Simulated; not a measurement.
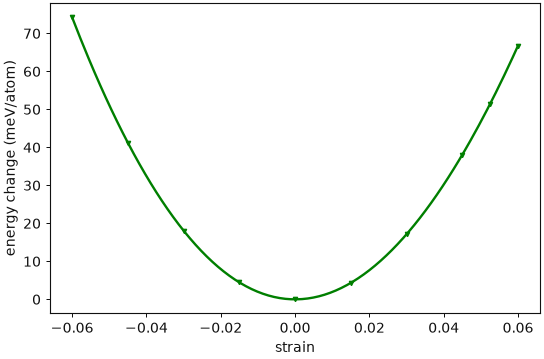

The picture above shows the energy change against strain for C, space group Fd-3m (No. 227).

Starting cell:
```yaml
crystal:
  lattice:
    - [0.00000, 1.78014, 1.78014]
    - [1.78014, 0.00000, 1.78014]
    - [1.78014, 1.78014, 0.00000]
  atoms:
    - { symbol: C, position: [0.50000, 0.50000, 0.50000] }
    - { symbol: C, position: [0.75000, 0.75000, 0.75000] }
```

How it was computed, with an electronic-structure code: homogeneous strain of a crystal along one Voigt pattern with engineering shear, fractional coordinates fixed, by plane-wave density functional theory with PAW datasets, free energies less that of the undisturbed cell, pressure positive in compression; scalar-relativistic. Level: r2SCAN, no spin polarisation.

| setting | value |
| --- | --- |
| wave cutoff | 500 eV |
| k mesh | 12×12×12 |
| occupations | Gaussian |
| smearing width | 0.05 eV |
| k shift | (0, 0, 0) (mesh steps) |
| start | relaxed |
| strain pattern | (0, 0, 1, 0, 0, 0) (xx yy zz yz xz xy with engineering shear) |

From this curve and the settings, what does the calculation give for the tensile stress summed over the strain pattern, pressure and gap on the k mesh at the same points?

The tensile stress summed over the strain pattern rises from −72 GPa at strain −0.0600 to 62 GPa at 0.0600, and changes sign near 0.000. The pressure falls from 31.3 GPa at strain −0.0600 to −23.4 GPa at 0.0600, and changes sign near 0.000. The gap on the k mesh stays open and runs from 2.864 eV at strain −0.0600 to 3.502 eV at 0.0600, with its largest value, 4.385 eV, at 0.0000.

```json
{"strain": "-0.0600", "tensile stress summed over the strain pattern (GPa)": "-72", "pressure (GPa)": "31.3", "gap on the k mesh (eV)": "2.864"}
{"strain": "-0.0450", "tensile stress summed over the strain pattern (GPa)": "-53", "pressure (GPa)": "22.6", "gap on the k mesh (eV)": "3.254"}
{"strain": "-0.0300", "tensile stress summed over the strain pattern (GPa)": "-35", "pressure (GPa)": "14.5", "gap on the k mesh (eV)": "3.638"}
{"strain": "-0.0150", "tensile stress summed over the strain pattern (GPa)": "-17", "pressure (GPa)": "7.0", "gap on the k mesh (eV)": "4.015"}
{"strain": "0.0000", "tensile stress summed over the strain pattern (GPa)": "0", "pressure (GPa)": "0.0", "gap on the k mesh (eV)": "4.385"}
{"strain": "0.0150", "tensile stress summed over the strain pattern (GPa)": "16", "pressure (GPa)": "-6.5", "gap on the k mesh (eV)": "4.152"}
{"strain": "0.0300", "tensile stress summed over the strain pattern (GPa)": "32", "pressure (GPa)": "-12.6", "gap on the k mesh (eV)": "3.927"}
{"strain": "0.0450", "tensile stress summed over the strain pattern (GPa)": "47", "pressure (GPa)": "-18.2", "gap on the k mesh (eV)": "3.711"}
{"strain": "0.0525", "tensile stress summed over the strain pattern (GPa)": "54", "pressure (GPa)": "-20.8", "gap on the k mesh (eV)": "3.605"}
{"strain": "0.0600", "tensile stress summed over the strain pattern (GPa)": "62", "pressure (GPa)": "-23.4", "gap on the k mesh (eV)": "3.502"}
```

Timing: 10 of the runs behind this (r2SCAN single point; inputs of 2 atoms) needed 0.66 to 1.5 s of wall time each (median 1.3 s), on one thread of Intel Xeon 6975P-C (Granite Rapids). Launch command: `dft run input.yaml --threads 1 --pin off --max-ram 2560MiB --backend cpu --events-out ev --progress --plain --runs-dir out`. The hosts were shared, so the times are rough. The program was a development build.
